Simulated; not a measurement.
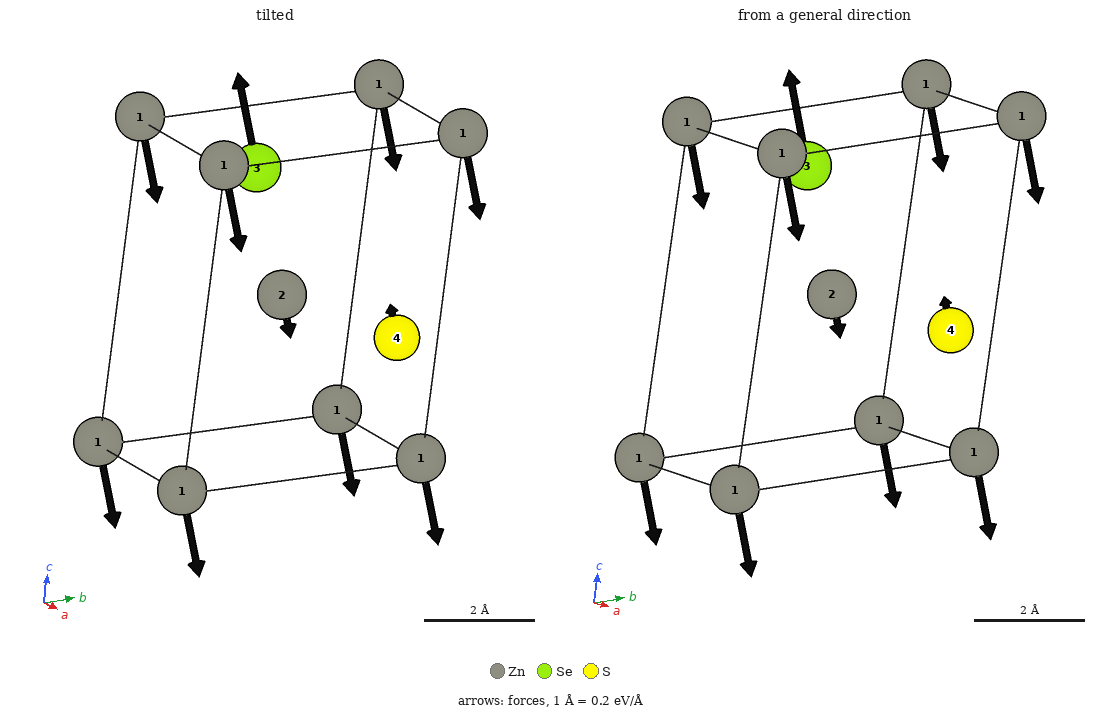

Crystal structure, spheres-only style, seen slightly off an axis and from a general direction. The wireframe shows the cell (the run's own, in a reduced setting). The arrows are the computed forces on the atoms.

System: Zn2SeS. Calculation details: DFT PBE, scalar-relativistic, plane waves, PAW; wavefunction cutoff 420 eV, k-points about 0.18 Å⁻¹ apart, Gaussian smearing of 0.05 eV, no spin polarisation.

**Would an optimiser stop at this geometry?**

No. The atoms still feel forces of up to about 0.28 eV/Å, far above a usual threshold of 0.01 to 0.03 eV/Å.

It goes back to a structure listed in the Materials Project. The cell was then strained or its atoms displaced on purpose. It was run through an electronic-structure code as a DFT input.

Run time: the PBE single point behind this (4 atoms in its input) took 19 s (wall time) on one thread (processor not recorded). The program was a development build.
